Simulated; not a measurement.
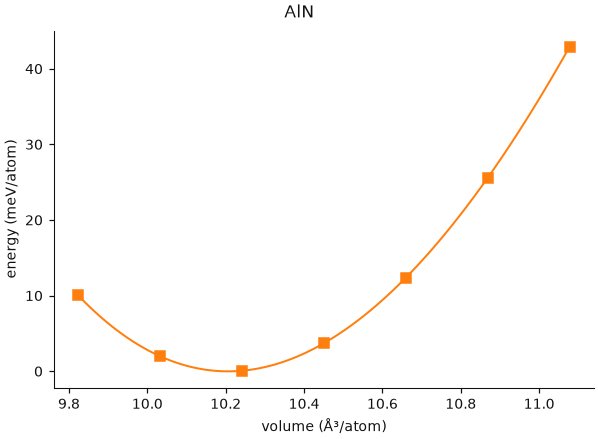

The plot gives the computed energy against volume for AlN, space group P6_3mc (No. 186).

Structure:
```
Al N
1.0
     3.11300    0.00000    0.00000
    -1.55650    2.69594    0.00000
     0.00000    0.00000    4.98100
Al N
2 2
Direct
  0.66667 0.33333 0.50000
  0.33333 0.66667 0.00000
  0.66667 0.33333 0.88000
  0.33333 0.66667 0.38000
```

Calculation: plane-wave DFT, no spin polarisation; energies at scaled volumes of the given cell, shape and fractions fixed, counted from the fit's minimum, third-order Birch-Murnaghan fit. Level: SVWN5.

k mesh 10×10×6; occupations Fermi–Dirac; smearing width 0.05 eV; potentials built-in PAW; wave cutoff 420 eV; density cutoff 1680 eV.

This calculation gives: equilibrium volume 10.21 Å³/atom and bulk modulus 211 GPa.

Now the level changes from SVWN5 to BLYP. How do these quantities change?

The equilibrium volume rises from 10.21 to 10.80 Å³/atom (+5.8 %) and the bulk modulus falls from 211 to 186 GPa (−12 %).

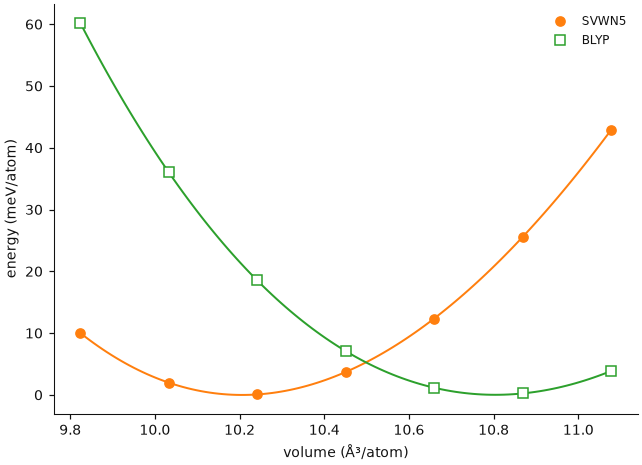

The two results together.

For SVWN5, limits of the calculation: the atomic fractions, and in a volume scan the shape, are frozen while scaling, which makes layered, chain and framework solids too stiff.

For BLYP, limits of the calculation: the functional was run on potentials made for another functional; the atomic fractions, and in a volume scan the shape, are frozen while scaling, which makes layered, chain and framework solids too stiff.

V0 and the bulk modulus come from third-order Birch–Murnaghan fits.

Wall times with 4 atoms in the input: SVWN5 single point (7 runs), 1 to 1.1 s each; BLYP single point (7 runs), 1.2 to 1.3 s each; SVWN5 equation of state, 7.5 s; BLYP equation of state, 8.9 s. They ran on 2 threads of Arm Neoverse V2. This isn't a like-for-like benchmark. The hosts were shared with other jobs. The program was a development build.
